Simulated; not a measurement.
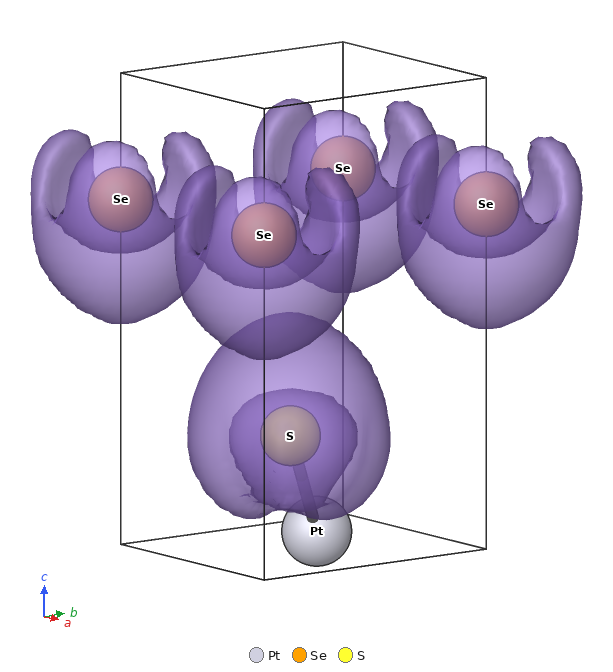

Figure. PtSeS. Isosurface of the ELF at 0.75 (purple), seen slightly off an axis. Only the valence region is drawn (cores and ρ < 0.01 e/Å³ removed). Sticks mark near contacts.

Space group P3m1; a structure from a database of computed crystals, not necessarily the ambient phase.

All numbers below come from an electronic-structure code, DFT PBE+D3(BJ), scalar-relativistic, plane waves, PAW.

**What do the ELF domains correspond to?**

The ELF exceeds this value in one region wrapped around S (its valence shell) and one region wrapped around Se (its valence shell), counted in one cell of 3 atoms. Any copies at cell faces, edges or corners count once.

Values along the shortest contacts:
Pt–S (2.43 Å): the ELF peaks at about 0.90 in the valence shell of S, 0.8 Å from its nucleus, and is about 0.45 at the midpoint. Pt–Se (2.50 Å): the ELF is about 0.50 at the midpoint.

**Does the calculation make it a metal, or give it a gap?**

It has no gap at the Fermi level in this calculation; for some compounds with open d or f shells that is a failure of the functional, or of the magnetic order tried, and not a property.

The PBE+D3(BJ) cell relaxation behind this (3 atoms in its input) took 36 s (wall time) on 2 threads of AMD EPYC 9R14 (Zen 4), with a peak memory of 0.56 GiB. The command was `dft run input.yaml --threads 2 --pin off --max-ram 5120MiB --backend cpu --events-out ev --progress --plain --runs-dir out`. The host was shared with other jobs. The program was a development build.
